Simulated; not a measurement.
This input was run:

```yaml
crystal:
  lattice:
    - [0.0, 2.5575, 2.5575]
    - [2.5575, 0.0, 2.5575]
    - [2.5575, 2.5575, 0.0]
  atoms:
    - { symbol: Hf, position: [0.0, 0.0, 0.0] }
    - { symbol: O, position: [0.75, 0.75, 0.75] }
    - { symbol: O, position: [0.25, 0.25, 0.25] }
hamiltonian:
  xc: pbe
  pseudopotentials: { kind: paw }
kpoints:
  mp_grid: { grid: [9, 9, 9] }
  band_path:
    path:
      - [[0.0, 0.0, 0.0], [0.5, 0.0, 0.5], [0.5, 0.25, 0.75], [0.375, 0.375, 0.75], [0.0, 0.0, 0.0], [0.5, 0.5, 0.5], [0.625, 0.25, 0.625], [0.5, 0.25, 0.75], [0.5, 0.5, 0.5], [0.375, 0.375, 0.75]]
      - [[0.625, 0.25, 0.625], [0.5, 0.0, 0.5]]
    npoints: 14
scf:
  occupations: { method: fermi_dirac, width: 0.05 }
  n_extra_bands: 7
output:
  forces: true
  stress: true
  eigenvalues: true
  fatbands: true
```

System: fluorite-type HfO2, space group Fm-3m, 3 atoms in the primitive cell.

PBE, built-in PAW, no spin polarisation, no spin-orbit coupling, 9×9×9 k mesh, 420 eV cutoff.

What will the band structure and density of states look like? The path is Γ–X–W–K–Γ–L–U–W–L–K|U–X.

The material is gapped. The gap along this path is 3.72 eV and direct: both edges lie at X. The top valence level at X is a single band, not degenerate (spin aside). The top valence band spans 1.8 eV and the lowest conduction band 1.0 eV. The direct gaps are 4.43 eV at Γ, 6.32 eV at L and 4.57 eV at U.

Spin-orbit coupling is left out, which matters for Hf. LDA, GGA and most meta-GGA functionals understate gaps. The usual form of HfO2 is monoclinic (baddeleyite).

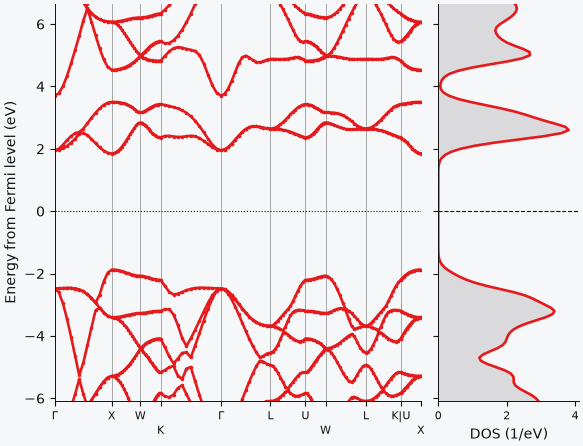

Band structure and density of states. Energies are counted from the Fermi level. The DOS curve is built from the levels of the k mesh with Gaussians 0.55 eV wide, which also blur the band edges; ripples of that width can come from the mesh.

The PBE band structure behind this (3 atoms in its input) took 2.8 s of wall time on 2 threads of Arm Neoverse V2, with a peak memory of 0.31 GiB. Launch command: `dft run input.yaml --threads 2 --pin off --max-ram 5632MiB --backend cpu --events-out ev --progress --plain --runs-dir out`. The host was shared, and the program was a development build.
